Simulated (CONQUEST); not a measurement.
## Single-point calculation at one volume of an equation of state of ZrN

System: ZrN (Fm-3m, 4 atoms in the cell).
Method: Kohn-Sham DFT of a periodic cell, PBE, PseudoDojo NC PBE, no spin polarisation (CONQUEST 1.3).

The structure derives from an entry of the Crystallography Open Database. It belongs to a series of runs on one base structure; here: volume scaled by 0.96.

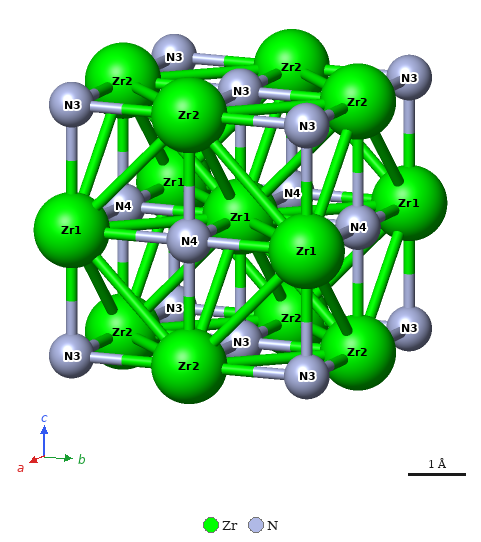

Figure 1. The input geometry (ball-and-stick view of the cell 2 times as large as that of the calculation, set on its symmetry axes, seen slightly off an axis; atoms are numbered from 1 in the order of the input). Near neighbours in the crystal (not all of them lie inside the picture): Zr has 6 N at 2.27 Å and 12 Zr at 3.21 Å; N has 6 Zr at 2.27 Å.

**Input**
```
IO.Title ZrN
IO.Coordinates coords.dat
IO.FractionalAtomicCoords T
IO.Iprint 2
IO.Iprint_init 1
General.NumberOfSpecies 2
General.PseudopotentialType hamann
AtomMove.TypeOfRun static
AtomMove.FullStress T
Grid.PointsAlongX 36
Grid.PointsAlongY 36
Grid.PointsAlongZ 48
DM.SolutionMethod diagon
Diag.MPMesh T
Diag.GammaCentred T
Diag.MPMeshX 8
Diag.MPMeshY 8
Diag.MPMeshZ 6
Diag.kT 0.00183747
minE.SCTolerance 1e-6
SC.MaxIters 100
IO.AtomChargeOutput T
%block ChemicalSpeciesLabel
1 91.220 Zr
2 14.010 N
%endblock
```

Launch command:
```bash
OMP_NUM_THREADS=1 Conquest
```

**Log**
```
Simulation cell dimensions:     6.0636 a0 x     6.0636 a0 x     8.5753 a0

      Atomic coordinates (a0)
         Atom         X         Y         Z  Species
            1    0.0000    0.0000    4.2876        1
            2    3.0318    3.0318    0.0000        1
            3    0.0000    0.0000    0.0000        2
            4    3.0318    3.0318    4.2876        2

         Monkhorst-Pack mesh:   8 x   8 x   6 gamma-centred
        This calculation includes non-local pseudopotentials,
         with a maximum core radius of      8.21534024

    Job title: ZrN
    Job to be run: static calculation

    Ground state search:
      Support functions represented with PAO basis
      1:1 PAO to SF mapping
      Non-spin-polarised electrons
      Solving for the K matrix using diagonalisation
      Using Fermi-Dirac smearing

    Integration grid size:     36 x   36 x   48

    Integration grid spacing:  0.168 a0 x 0.168 a0 x 0.179 a0

    Number of species:  2
    --------------------------------------------------------
    |   #  mass (au)  Charge (e)  SF Rad (a0)  NSF  Label  |
    --------------------------------------------------------
    |   1     91.220      12.000        8.397   19  Zr     |
    |   2     14.010       5.000        5.717   13  N      |
    --------------------------------------------------------
          SCF tolerance:                 0.00000100
          SCF iterations:               100

    The functional used will be GGA PBE96

           radial cut-off to be used is taken to be max PAO cut-off radius for this species:    8.215340

           greatest ang. mom. for making density from PAOs:  2

           radial cut-off to be used is taken to be max PAO cut-off radius for this species:    5.483972

           greatest ang. mom. for making density from PAOs:  2
    Minimum blocs/proc is      972. Maximum blocs/proc is      972
    set_atom_dens: In set_atomic_density, electrons :      34.000000000000
 matrix_size & matrix_size_padH =           64          64

    Screened ion int: energy:     -87.275311178803 Ha

    new_SC_potl: Starting.  Tolerance:  0.10000E-05

    PulayMixSC: Starting Pulay mixing, A_up =  0.500 A_dn =  0.500
    PulayMixSC: Spin non-polarised calculation.
          Harris-Foulkes Energy            :      -122.339308667978557 Ha
          GroundState Energy (E-(1/2)TS)   :      -122.339520101928727 Ha
          Free Energy (E-TS)               :      -122.339731535878883 Ha
          DFT Total Energy                 :      -121.890740783043086 Ha
          Total number of electrons        :        33.999999999999929
    PulayMixSC: Pulay iteration     1 residual:              0.83556E-02
          Harris-Foulkes Energy            :      -122.279917948751205 Ha
          GroundState Energy (E-(1/2)TS)   :      -122.280184795798348 Ha
          Free Energy (E-TS)               :      -122.280451642845492 Ha
          DFT Total Energy                 :      -121.988208925486987 Ha
          Total number of electrons        :        34.000006921767309
    PulayMixSC: Pulay iteration     2 residual:              0.76953E-02
          Harris-Foulkes Energy            :      -122.204637150231719 Ha
          GroundState Energy (E-(1/2)TS)   :      -122.204900538918480 Ha
          Free Energy (E-TS)               :      -122.205163927605227 Ha
          DFT Total Energy                 :      -122.204057089253382 Ha
          Total number of electrons        :        34.000010737413220
    PulayMixSC: Pulay iteration     3 residual:              0.94978E-03
          Harris-Foulkes Energy            :      -122.205832313370252 Ha
          GroundState Energy (E-(1/2)TS)   :      -122.206137485563303 Ha
          Free Energy (E-TS)               :      -122.206442657756341 Ha
          DFT Total Energy                 :      -122.200006637030043 Ha
          Total number of electrons        :        34.000018148059269
    PulayMixSC: Pulay iteration     4 residual:              0.89305E-03
          Harris-Foulkes Energy            :      -122.204174897134465 Ha
          GroundState Energy (E-(1/2)TS)   :      -122.204448689746869 Ha
          Free Energy (E-TS)               :      -122.204722482359273 Ha
          DFT Total Energy                 :      -122.204111289853500 Ha
          Total number of electrons        :        34.000016209250482
    PulayMixSC: Pulay iteration     5 residual:              0.92423E-04
          Harris-Foulkes Energy            :      -122.204155907393925 Ha
          GroundState Energy (E-(1/2)TS)   :      -122.204427045130771 Ha
          Free Energy (E-TS)               :      -122.204698182867617 Ha
          DFT Total Energy                 :      -122.204153662198337 Ha
          Total number of electrons        :        34.000018964596180
    PulayMixSC: Pulay iteration     6 residual:              0.17803E-04
          Harris-Foulkes Energy            :      -122.204156305130226 Ha
          GroundState Energy (E-(1/2)TS)   :      -122.204426949043963 Ha
          Free Energy (E-TS)               :      -122.204697592957700 Ha
          DFT Total Energy                 :      -122.204156242077744 Ha
          Total number of electrons        :        34.000017210239783
    PulayMixSC: Pulay iteration     7 residual:              0.34109E-05
          Harris-Foulkes Energy            :      -122.204156328093390 Ha
          GroundState Energy (E-(1/2)TS)   :      -122.204426857236655 Ha
          Free Energy (E-TS)               :      -122.204697386379920 Ha
          DFT Total Energy                 :      -122.204156328021298 Ha
          Total number of electrons        :        34.000016640918140
    PulayMixSC: Pulay iteration     8 residual:              0.99329E-07
    PulayMixSC: Reached SCF tolerance of  0.99329E-07 after      8 iterations
      | Number of electrons      =        34.000017
      |* band energy as 2Tr[K.H] =       -32.317399711741089 Ha
      |  screened ion-ion energy =       -87.275311178802966 Ha
      |  Ha correction           =         0.088535000833003 Ha
      |  XC correction           =        -2.699983544380952 Ha
      | GS Energy as E-(1/2)TS   =      -122.204426857236655 Ha
      | Free Energy as E-TS      =      -122.204697386379920 Ha
      |* Harris-Foulkes energy   =      -122.204156328093390 Ha
      |* DFT total energy        =      -122.204156328021298 Ha
      |  estimated accuracy      =        -0.000000000072092 Ha

    force: Forces on atoms (Ha/a0)
    force:  Atom   X              Y              Z
    force:     1  -0.0000000000   0.0000000000  -0.0000000000
    force:     2  -0.0000000000   0.0000000000  -0.0000000000
    force:     3   0.0000000000   0.0000000000   0.0000000000
    force:     4   0.0000000000  -0.0000000000  -0.0000000000

    force: Maximum force :        0.00000000(Ha/a0) on atom         2 in z direction
    force: Force Residual:        0.00000000 Ha/a0
    force: Total stress:        -12.49420952     0.00000000     0.00000000 GPa
                             0.00000000   -12.49420952    -0.00000000
                             0.00000000    -0.00000000   -13.77304205
    force: Average pressure:     12.92048703 GPa

    force: Finished force
    get_E_and_F: Change in energy during last step of electronic optimisation: -0.22963E-07

    BIBLIOGRAPHY: Please consider citing the following references in the conquest.bib file

    CONQUEST:         Bowler2002pt, Miyazaki2004, Nakata2020
    Basis:            Bowler2019
    DM:               Bowler:2006xr
    Pseudopotentials: Hamann2013, Bowler2019
    XC functional:    Perdew1996
```

**File coords.dat**
```
    6.0636218862     0.0000000000     0.0000000000
    0.0000000000     6.0636218862     0.0000000000
    0.0000000000     0.0000000000     8.5752563098
4
  0.0000000000   0.0000000000   0.5000000000 1 T T T
  0.5000000000   0.5000000000   0.0000000000 1 T T T
  0.0000000000   0.0000000000   0.0000000000 2 T T T
  0.5000000000   0.5000000000   0.5000000000 2 T T T
```

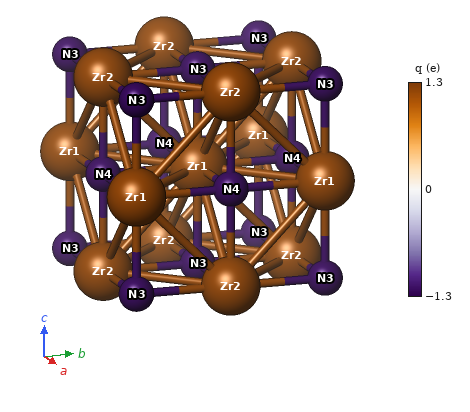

Figure 2. Mulliken charges, as the colour of each atom (ball-and-stick view of the cell 2 times as large as that of the calculation, set on its symmetry axes, seen slightly off an axis; atoms are numbered from 1 in the order of the input). By element: Zr +1.22 and N −1.22 e.

**Summary**

```json
{"quantity": "outcome", "value": "converged"}
{"quantity": "space group (tolerance 0.01 Å)", "value": "Fm-3m (225)"}
{"quantity": "electrons treated", "value": "34"}
{"quantity": "free energy", "value": "−3325.3592 eV"}
{"quantity": "Fermi energy", "value": "−6.577 eV"}
{"quantity": "gap on the k-point mesh", "value": "none (metallic)"}
{"quantity": "pressure", "value": "12.92 GPa"}
{"quantity": "largest force (length of the vector)", "value": "under 0.001 eV/Å"}
{"quantity": "hardware", "value": "1 thread of AMD EPYC (Zen 3), 192 GiB of memory available, shared host"}
{"quantity": "wall time", "value": "6.6 min"}
{"quantity": "peak memory", "value": "0.9 GiB"}
```

**Remarks**

The cell is under a pressure of 12.9 GPa at this level, so it is not at its equilibrium volume.
